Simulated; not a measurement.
## Run report: Y2C3, field-gradient calculation (part 1 of 2)

Y2C3 (I-43d, 20 atoms in the cell), computed with DFT, PBE, plane waves, PAW, spin-polarised.

The structure derives from a Materials Project entry. Some settings of this run were made unusual or wrong on purpose. Figures and captions count atoms from 1; the log counts them from 0 in places.

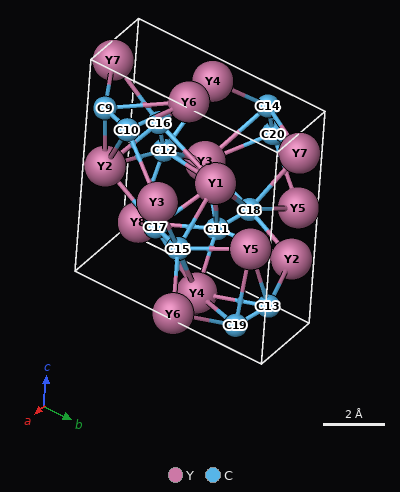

**Figure 1.** The structure (ball-and-stick view of the cell of the calculation, seen slightly off an axis; atoms are numbered from 1 in the order of the input). Near neighbours in the crystal (not all of them lie inside the picture): Y has 9 C at 2.51 to 2.82 Å; C has 1 C at 1.33 Å and 6 Y at 2.51 to 2.82 Å.

**The input**
```yaml
crystal:
  lattice:
    - [-4.1199996687, 4.1199996687, 4.1199996687]
    - [4.1199996687, -4.1199996687, 4.1199996687]
    - [4.1199996687, 4.1199996687, -4.1199996687]
  atoms:
    - { symbol: "Y", position: [0.6005051, 0.6005051, 0.6005051] }
    - { symbol: "Y", position: [0.5, 0.0, 0.3994949] }
    - { symbol: "Y", position: [0.0, 0.3994949, 0.5] }
    - { symbol: "Y", position: [0.3994949, 0.5, 0.0] }
    - { symbol: "Y", position: [0.0, 0.8994949, 0.5] }
    - { symbol: "Y", position: [0.8994949, 0.5, 0.0] }
    - { symbol: "Y", position: [0.5, 0.0, 0.8994949] }
    - { symbol: "Y", position: [0.1005051, 0.1005051, 0.1005051] }
    - { symbol: C, position: [0.79416625, 0.04416625, 0.75] }
    - { symbol: C, position: [0.95583375, 0.20583375, 0.75] }
    - { symbol: C, position: [0.25, 0.54416625, 0.29416625] }
    - { symbol: C, position: [0.29416625, 0.25, 0.54416625] }
    - { symbol: C, position: [0.75, 0.95583375, 0.20583375] }
    - { symbol: C, position: [0.20583375, 0.75, 0.95583375] }
    - { symbol: C, position: [0.70583375, 0.45583375, 0.25] }
    - { symbol: C, position: [0.45583375, 0.25, 0.70583375] }
    - { symbol: C, position: [0.54416625, 0.29416625, 0.25] }
    - { symbol: C, position: [0.25, 0.70583375, 0.45583375] }
    - { symbol: C, position: [0.75, 0.79416625, 0.04416625] }
    - { symbol: C, position: [0.04416625, 0.75, 0.79416625] }
kpoints:
  mp_grid: { grid: [6, 6, 6] }
scf:
  occupations: { method: fermi_dirac, width: 0.05 }
  max_iter: 100
hamiltonian:
  xc: pbe
  pseudopotentials: { kind: paw }
output:
  forces: true
  stress: true
  populations: true
  efg: { contact_densities: true }
magnetization:
  spin_polarized: true
  initial_magnetization: 15
```

Launched with:
```bash
dft run input.yaml --threads 1 --pin off --max-ram 2560MiB --backend cpu --events-out ev --progress --plain --runs-dir out
```

**Log**
```
Y: output.efg is read without spin–orbit coupling, which moves field gradients at and beside such atoms by some per cent and up to a factor of two; PAW files take it under magnetization.noncollinear and magnetization.spin_orbit
Engine: dft, x86_64-unknown-linux-gnu
Pseudopotentials: kind: paw
Pseudopotential: Y, paw, valence charge 11, recommended cutoff 420 eV (normal), Y.paw
Pseudopotential: C, paw, valence charge 4, recommended cutoff 420 eV (normal), C.paw
Functional definition: PBE
  parameter kappa = 0.804
  parameter beta = 0.06672455060314922
  exchange = pbe_x(kappa = kappa, mu = beta*pi^2/3)
  correlation = pbe_c(beta = beta)
Crystal: 20 atoms, lattice volume = 279.738 Å³
Basis set: ecut = 420 eV, 5425 PW (Γ), exchange–correlation on 96×96×96 points (8 copies of the dense FFT grid, shifted against one another)
Bands: 96, of which v1, the nominal top of the filled ones, is band 68 counted from 1 (67 counted from 0)
Symmetry: 24 space group operations
Space group: I-43d (ITA 220), of the structure as read, at distance tolerance 6.5e-5 Å
Magnetic group: BNS 220.89 (UNI 1591), of the structure as read, at distance tolerance 6.5e-5 Å
k-points: 16 of 216 (time reversal used)
Non-local potential: Y, projectors of the file, l = 0: 3, l = 1: 2, l = 2: 2, l = 3: 1
Non-local potential: C, projectors of the file, l = 0: 2, l = 1: 2, l = 2: 1
PAW form: soft (Blöchl's): semilocal exchange-correlation on the pseudo side does not see the compensation charge
PAW one-centre angular grid: Y, 590 points (default); XC on 64 Gauss nodes
PAW one-centre angular grid: C, 110 points (default); XC on 64 Gauss nodes
Initial density: superposition of atomic densities (chi_scale 0.1, normalization cell, long waves kept (reshape's long-wave potential 0.00 eV rms))
Starting moments: Σ|m| = 15 μB on 20 of 20 sites
Initial wavefunctions: pseudopotential atomic-orbital guess
Functional: x = pbe(κ = 0.804, μ = 0.2195149727645171), c = pbe(β = 0.06672455060314922)
iter 1 solved again at ethr=1.76e-3 eV; its pass at ethr=3.10e-3 eV (dr2=2.39e0 eV) is discarded
SCF iter   1: F=—  HF=-33734.278854 eV  |F-HF|=—  |Δ(HF+E_count)|=         —  Δρ=2.38e-2 (↑2.03e-2 ↓2.38e-2)  dr2=2.41e0  dr2_m=3.36e-1  M=15.000 μB ∫|m|=15.000 μB  β_m=0.30  ethr=1.76e-3  ⟨swp⟩=1.4  Hψ=14446  notcnv=0
Mixer restart at iter 1: flushing history
preconditioner: auto → Kerker (q_TF=auto, 2.419 Å⁻¹)  [metal: Δε(μ)=0.006 eV  Ē_g=9.371 eV  σ=0.050 eV  W_gap=0.03  n_scr=78 (ndim 8)  ℏωp=18.8 eV  f_vac=0.000  D(μ)=14.21/eV (n_scr^D=134)]
spin=Collinear: Kerker preconditioning applied to the charge; magnetization (m = ρ↑ − ρ↓) channel mixes plain (no charge-response kernel on spin).
SCF iter   2: F=—  HF=-33772.578419 eV  |F-HF|=—  |Δ(HF+E_count)|=         —  Δρ=4.35e-2 (↑3.28e-2 ↓4.35e-2)  dr2=2.57e0  dr2_m=2.90e0  M=0.984 μB ∫|m|=1.125 μB  β_m=0.30  ethr=1.76e-3  ⟨swp⟩=1.0  Hψ=3072  notcnv=0
Mixer restart at iter 2: flushing history
SCF iter   3: F=—  HF=-33788.116400 eV  |F-HF|=—  |Δ(HF+E_count)|=    1.55e1  Δρ=3.30e-2 (↑2.30e-2 ↓3.30e-2)  dr2=2.23e0  dr2_m=1.46e0  M=0.810 μB ∫|m|=0.918 μB  β_m=0.65  ethr=1.76e-3  ⟨swp⟩=1.0  Hψ=3072  notcnv=0
SCF iter   4: F=—  HF=-33806.200846 eV  |F-HF|=—  |Δ(HF+E_count)|=    1.81e1  Δρ=4.30e-3 (↑4.30e-3 ↓3.84e-3)  dr2=2.87e-1  dr2_m=1.76e-3  M=0.118 μB ∫|m|=0.165 μB  β_m=0.77  ethr=1.64e-3  ⟨swp⟩=3.1  Hψ=5305  notcnv=0  defer=184
SCF iter   5: F=—  HF=-33806.250984 eV  |F-HF|=—  |Δ(HF+E_count)|=   5.01e-2  Δρ=1.66e-3 (↑1.66e-3 ↓1.34e-3)  dr2=2.18e-2  dr2_m=2.20e-4  M=0.051 μB ∫|m|=0.071 μB  β_m=0.89  ethr=2.11e-4  ⟨swp⟩=2.4  Hψ=4538  notcnv=0  defer=499
SCF iter   6: F=—  HF=-33806.270645 eV  |F-HF|=—  |Δ(HF+E_count)|=   1.97e-2  Δρ=2.54e-4 (↑2.54e-4 ↓2.02e-4)  dr2=7.36e-4  dr2_m=2.19e-5  M=0.014 μB ∫|m|=0.021 μB  β_m=0.93  ethr=1.60e-5  ⟨swp⟩=2.0  Hψ=4045  notcnv=0  defer=499
SCF iter   7: F=—  HF=-33806.270689 eV  |F-HF|=—  |Δ(HF+E_count)|=   4.37e-5  Δρ=8.50e-5 (↑8.50e-5 ↓6.40e-5)  dr2=7.03e-5  dr2_m=1.66e-6  M=0.005 μB ∫|m|=0.007 μB  β_m=0.97  ethr=5.41e-7  ⟨swp⟩=2.6  Hψ=5058  notcnv=0  defer=499
SCF iter   8: F=—  HF=-33806.270693 eV  |F-HF|=—  |Δ(HF+E_count)|=   4.95e-6  Δρ=1.72e-5 (↑1.72e-5 ↓1.32e-5)  dr2=2.79e-6  dr2_m=6.61e-8  M=0.001 μB ∫|m|=0.001 μB  β_m=0.98  ethr=5.17e-8  ⟨swp⟩=2.2  Hψ=4078  notcnv=0  defer=499
SCF iter   9: F=—  HF=-33806.270694 eV  |F-HF|=—  |Δ(HF+E_count)|=   2.80e-7  Δρ=3.45e-6 (↑3.45e-6 ↓3.18e-6)  dr2=8.30e-8  dr2_m=2.52e-9  M=0.000 μB ∫|m|=0.000 μB  β_m=0.99  ethr=2.05e-9  ⟨swp⟩=2.7  Hψ=5364  notcnv=0  defer=499
SCF iter  10: F=—  HF=-33806.270694 eV  |F-HF|=—  |Δ(HF+E_count)|=   5.42e-8  Δρ=7.27e-7 (↑6.37e-7 ↓7.27e-7)  dr2=4.83e-9  dr2_m=7.58e-11  M=-0.000 μB ∫|m|=0.000 μB  β_m=1.00  ethr=6.10e-11  ⟨swp⟩=2.2  Hψ=4205  notcnv=0  defer=499
SCF iter  11: F=-33806.270694 eV  HF=-33806.270694 eV  |F-HF|=5.09e-11  |Δ(HF+E_count)|=   2.41e-9  Δρ=1.36e-7 (↑1.34e-7 ↓1.36e-7)  dr2=2.10e-10  dr2_m=1.04e-12  M=0.000 μB ∫|m|=0.000 μB  ethr=3.55e-12  ⟨swp⟩=8.4  Hψ=11796  notcnv=0
SCF 1 converged in 11 iterations: F = -33806.270694 eV  dr2 = 2.10e-10
  greatest PAW one-centre occupation: 0.993 electrons in one spin orbital (limit 2), on the Y atom at site 7 (counted from 0), in its partial waves of l = 0
```

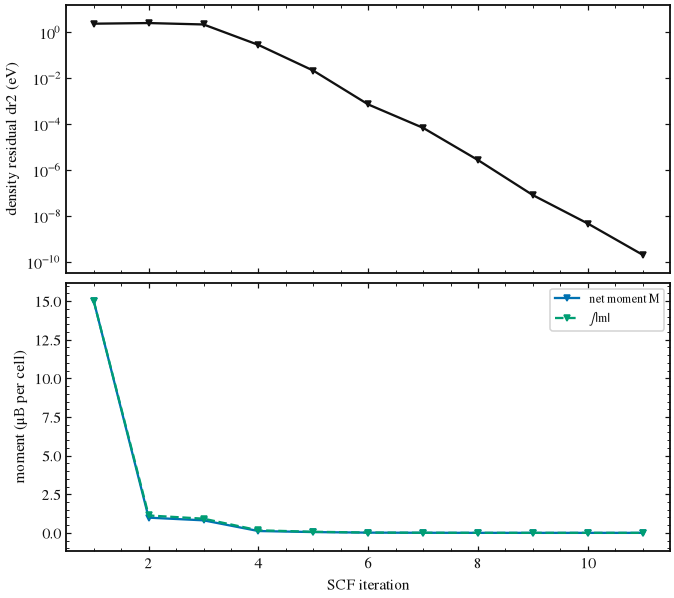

**Figure 2.** Convergence of the self-consistent field: density residual dr2 and magnetic moment against the SCF iteration. The residual falls almost steadily, with no more than small rises. The net moment goes from 15.0 to 0.0 μB per cell, and ∫|m| falls to zero.

```
WARN: the starting moments were not kept: the SCF closed with an absolute magnetisation of 3.1e-6 μB, where they sum to 15 μB in size (20 sites). That is at most 0.1 of that sum. Measured as dr2_m measures the in/out step, that magnetisation stands 2.4e-13 eV from none, at or under the dr2_threshold of 1.0e-7 eV: it is no larger than a step whose dr2_m would equal this threshold. The system may hold no moment; this SCF shows only that its start led to no more than that. To try another start: raise the starting moments (crystal.atoms[].spin, magnetization.per_species, magnetization.initial_magnetization, or on a non-collinear deck that types none of these the spinor_matrix: blocks that start its atoms; where the total moment is fixed, keep their sum and leave initial_magnetization as it is; typed ones take the place of any that the run laid by itself, positive ones on a crystal's lanthanoids without a Hubbard term where scf.initial_density.shell_occupations: [] is typed) or, if the notice of its spin-set hold's release reads "site moments contracting" or "site moments show no strong build", lengthen the hold (scf.mixing.spin_hold: { on: { confirm: 4 } }). Each may lead to a state that holds a moment. A second SCF, from the converged charge density, with the starting moments and any scf.initial_density.shell_occupations laid on it anew, would have followed, and was not run: the deck does not ask for one (magnetization.retry_lost_moments is false, the default). To let it run, set magnetization.retry_lost_moments: true and run the deck again, where that key's refused combinations let it; where memory then withholds it, that run's warning says so.
SCF converged after 11 iterations
Magnetization: 0.0000 μB (68.0000 up, 68.0000 down)
Absolute magnetization: 0.0000 μB (∫|ρ↑−ρ↓|, with the PAW one-centre terms)
Spin contamination: 0.0000 ħ² per cell (⟨S²⟩ above its minimum at these occupations)
Per-site moments (μB) at R_I (Å): [(-2.5167072393203635e-8, 1.034960285425782), (-2.5167072438526185e-8, 1.0349602854257824), (-2.5167072450412932e-8, 1.0349602854257824), (-2.516707248989347e-8, 1.0349602854257822), (-2.5167072501071577e-8, 1.0349602854257824), (-2.5167072425818434e-8, 1.0349602854257824), (-2.5167072445536554e-8, 1.0349602854257824), (-2.5167072427797546e-8, 1.0349602854257824), (4.9105460301054696e-8, 0.5495077883126349), (4.9105460280511256e-8, 0.5495077883126349), (4.910546029530747e-8, 0.5495077883126349), (4.910546030053035e-8, 0.5495077883126349), (4.910546030214012e-8, 0.5495077883126349), (4.9105460296984955e-8, 0.5495077883126349), (4.910546029174163e-8, 0.5495077883126349), (4.91054603117348e-8, 0.5495077883126349), (4.9105460308275e-8, 0.5495077883126349), (4.9105460301902444e-8, 0.5495077883126349), (4.9105460271963595e-8, 0.5495077883126349), (4.910546023989573e-8, 0.5495077883126349)]
Free energy (F): -33806.270694 eV
Harris-Foulkes:  -33806.270694 eV  (|F-HF|=5.09e-11)
Internal energy: -33806.224462 eV  (E = F + TS)
E sigma→0 (E₀):  -33806.247578 eV
Entropy (-TS):   -0.046232 eV (-2.312 meV/atom)
Fermi energy:    12.164813 eV
--- Per-component energies (eV) ---
  E_band       = -516.372855
  E_kinetic    = 3512.879907
  E_local      = -4860.160727  (includes V_loc(G=0)·N_el)
  E_nonlocal   = 725.534562
  E_hartree    = 1461.863528
  E_xc         = -1972.214016
  E_vxc        = -2319.085417  (∫ρ·V_xc dr)
  E_paw        = -23788.752031  (= ΣΔE_a)
  E_vpaw       = -499.268364  (= ΣTr[D̂ρ^β])
  E_aug_tail   = 0.000107  (compensation charges beyond the density's cutoff)
  E_ewald      = -8885.375791
  E_smearing   = -0.046232  (= −TS)
  E_closure    = -0.000000  (closes the sum)
  Σ components = -33806.270694   (vs F -33806.270694, Δ=0.00e0)
--- Forces (eV/Å), atoms counted from 1 ---
  atom   1  Y      0.01889425     0.01889425     0.01889425
  atom   2  Y     -0.01889425    -0.01889425     0.01889425
  atom   3  Y     -0.01889425     0.01889425    -0.01889425
  atom   4  Y      0.01889425    -0.01889425    -0.01889425
  atom   5  Y     -0.01889425     0.01889425    -0.01889425
  atom   6  Y      0.01889425    -0.01889425    -0.01889425
  atom   7  Y     -0.01889425    -0.01889425     0.01889425
  atom   8  Y      0.01889425     0.01889425     0.01889425
  atom   9  C      0.00000000     0.00000000    -0.20861605
  atom  10  C     -0.00000000     0.00000000     0.20861605
  atom  11  C     -0.20861605     0.00000000     0.00000000
  atom  12  C      0.00000000    -0.20861605    -0.00000000
  atom  13  C      0.20861605    -0.00000000     0.00000000
  atom  14  C      0.00000000     0.20861605    -0.00000000
  atom  15  C     -0.00000000     0.00000000     0.20861605
  atom  16  C      0.00000000     0.20861605    -0.00000000
  atom  17  C      0.00000000    -0.00000000    -0.20861605
  atom  18  C      0.20861605    -0.00000000     0.00000000
  atom  19  C     -0.20861605     0.00000000     0.00000000
  atom  20  C      0.00000000    -0.20861605    -0.00000000
  max |Σ_I F_I| component: 1.69e-16 eV/Å
--- Stress (GPa, compression-positive) ---
        0.494228      -0.000000       0.000000
       -0.000000       0.494228       0.000000
        0.000000       0.000000       0.494228
  P = ⅓ Tr σ = 0.4942 GPa (4.942 kbar)
```

Run times: of two timed runs behind this (inputs of 20 atoms), the shorter needed 22 s of wall time and the longer 76 s, on one thread of Intel Xeon 6975P-C (Granite Rapids). The hosts were shared with other jobs. The program was a development build.
